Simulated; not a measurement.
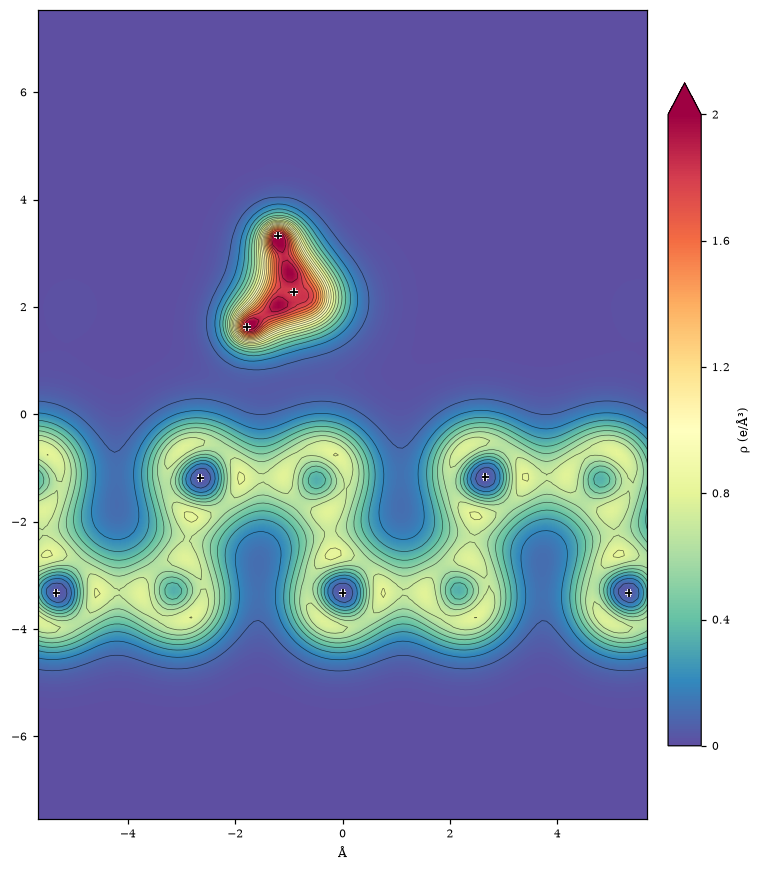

The valence pseudo-density on a plane through atoms (crosses mark nuclei in the plane).

These are results of DFT PBE+D3(BJ), scalar-relativistic, plane waves, PAW, not measurements.

Candidates:
A. C, a = 4.44 Å, b = 2.56 Å, c = 3.70 Å, α = 90.00°, β = 113.61°, γ = 90.00°. Space group R-3m; a structure from a database of computed crystals, not necessarily the ambient phase; changed on purpose from its base cell (biaxial strain in the a-b plane, c and atoms relaxed: +4.0 %); computed pressure about −28 GPa in this cell.
B. BN, a = 2.51 Å, b = 2.51 Å, c = 9.88 Å, α = 90.00°, β = 90.00°, γ = 120.00°. Space group R3m; a cell that goes back to a database of computed crystals (as listed there, or changed since), not necessarily the ambient phase.
C. P16H6C2Se (slab), a = 6.65 Å, b = 8.33 Å, c = 22.15 Å, α = 90.00°, β = 90.00°, γ = 90.00°. 

Which system is this?

Answer. Candidate C: P16H6C2Se on the (11̄0) plane of the calculation cell, a cut from vacuum to vacuum, which holds P, C and H. C–H (1.10 Å): ρ at the midpoint is about 2 e/Å³.

Wall time of the runs: PBE+D3(BJ) single point (25 atoms), 17 s on 4 threads; PBE+D3(BJ) cell relaxation (2 runs, 2 to 4 atoms), 17 s to 1.9 min each on 1 to 2 threads. They ran on various Arm Neoverse and Intel Xeon processors. The times give a sense of scale, and aren't a controlled comparison. The hosts were shared with other jobs. The program was a development build.
